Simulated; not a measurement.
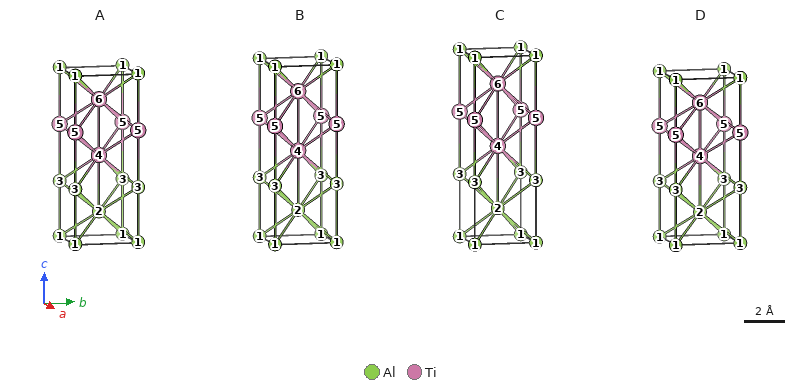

4 geometries from one relaxation of solid TiAl (set up in P4/mmm), in shuffled order. Style: ball-and-stick. Shown: the cell of the calculation, slightly off an axis.

Case: superlattice of 3 and 3 planes along [0 0 1].

These are results of an electronic-structure code, DFT PBEsol, scalar-relativistic, plane waves, PAW, not measurements. Set-up: plane-wave cutoff 420 eV; k-point mesh 12 × 12 × 4; occupations gaussian; smearing width 0.1 eV; no spin polarisation; cell and atoms relaxed; force threshold 0.01 eV/Å; at most 45 steps.

> Order the frames from highest to lowest energy.

C, B, A, D. They are steps 0, 1, 2, 9, at +73.1 meV per atom, +42.2 meV per atom, +15.7 meV per atom relative to the last. After 6 accepted moves (9 points after the start) the energy has fallen by 73.1 meV per atom. The largest force component goes from 0.097 to 0.0039 eV/Å. The pressure goes from −2.38 to −0.04 GPa. The line search rejected the trial step at point 3 of the run, counted from 0. The SCF was repeated twice at an unchanged geometry on a basis and grid sized afresh for the cell, which shifted the energy by 0.5 meV per atom at most. The largest moves relative to the cell, 0.042 Å, are those of Ti4 and Ti6. Ti4 goes along +c. Largest moves by element: Ti 0.042 Å, Al 0.010 Å. The volume changes by −1.1 %, with a = b 3.212 → 3.396 Å (+5.7 %), c 9.635 → 8.521 Å (−11.6 %). Some distances before and after: Ti4–Ti6 3.212 → 2.757 Å, Al1–Ti5 3.212 → 2.830 Å, Al1–Al3 3.212 → 2.861 Å, Al2–Ti4 3.212 → 2.882 Å. The space group stays P4/mmm (No. 123). The run took 72 s on 2 threads of Arm Neoverse V2, on a shared host, peak memory 0.51 GiB.
